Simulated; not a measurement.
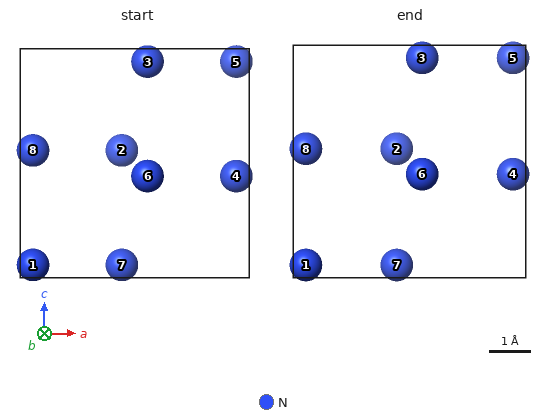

The structure of a crystal of N (set up in P2_13) before (left) and after (right) a relaxation, at one scale.

The picture is a ball-and-stick view of the cell of the calculation, seen along the b axis.

Case: relaxed again at another level of theory.

These are results of an electronic-structure code, DFT r2SCAN, scalar-relativistic, plane waves, PAW, not measurements. Settings: plane-wave cutoff 500 eV; k-point mesh 4 × 4 × 4; occupations gaussian; smearing width 0.02 eV; no spin polarisation; cell and atoms relaxed; force threshold 0.02 eV/Å; at most 50 steps.

What changed between the two?

After 5 accepted moves (6 points after the start) the energy has fallen by 3.0 meV per atom. The largest force component goes from 0.72 to 0.0062 eV/Å. The pressure goes from −1.52 to 0.00 GPa. At 1 point the geometry stayed and the basis and grid were re-selected for the new cell (energy shift of 0.4 meV per atom at most each time). The largest moves relative to the cell, 0.013 Å, are those of N1, N2, N3 and N4. N2 goes along [1 1 −1]. The volume changes by +4.8 %, with a = b = c 5.676 → 5.765 Å (+1.6 %). Among the contacts that change: N1–N5 1.102 → 1.093 Å. The space group stays Pa-3 (No. 205).

Limits of the set-up: without a dispersion correction the spacing of layers or molecules that only dispersion holds together is unreliable.

The r2SCAN cell relaxation behind this (8 atoms in its input) took 21 s on 2 threads of Intel Xeon 6975P-C (Granite Rapids), with a peak memory of 0.77 GiB. Command: `dft run input.yaml --threads 2 --pin off --max-ram 5120MiB --backend cpu --events-out ev --progress --plain --runs-dir out`. The host was shared with other jobs. The program was a development build.
